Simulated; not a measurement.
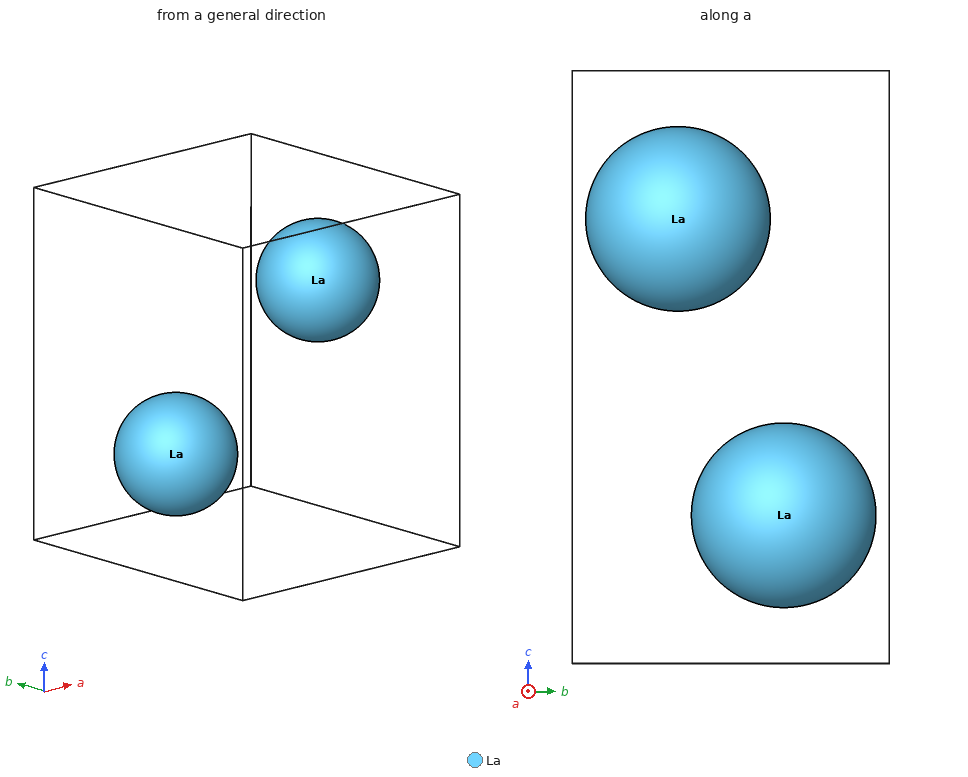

Crystal structure, spheres-only style, seen from a general direction and along the a axis. The conventional unit cell is drawn as a box.

How many atoms does the box hold, once sharing is allowed for?

2 (lanthanum), counting shared atoms by their share.

Identify the Bravais lattice.

Primitive hexagonal.

Give the prototype.

Hexagonal close-packed (Mg type).

The model was built from a structure as deposited in the Crystallography Open Database. The cell was then strained or its atoms displaced on purpose. A calculation with the program used it as input.

At this level of theory the cell isn't at rest (stretched, at -4 GPa), so its distances can differ from those at equilibrium, the more so the softer the solid.

The run behind this (2 atoms in its input) took 13 s of wall time on one thread of Intel Xeon 6975P-C (Granite Rapids), with a peak memory of 0.39 GiB. The host was shared, so the time is rough. The program was a development build.
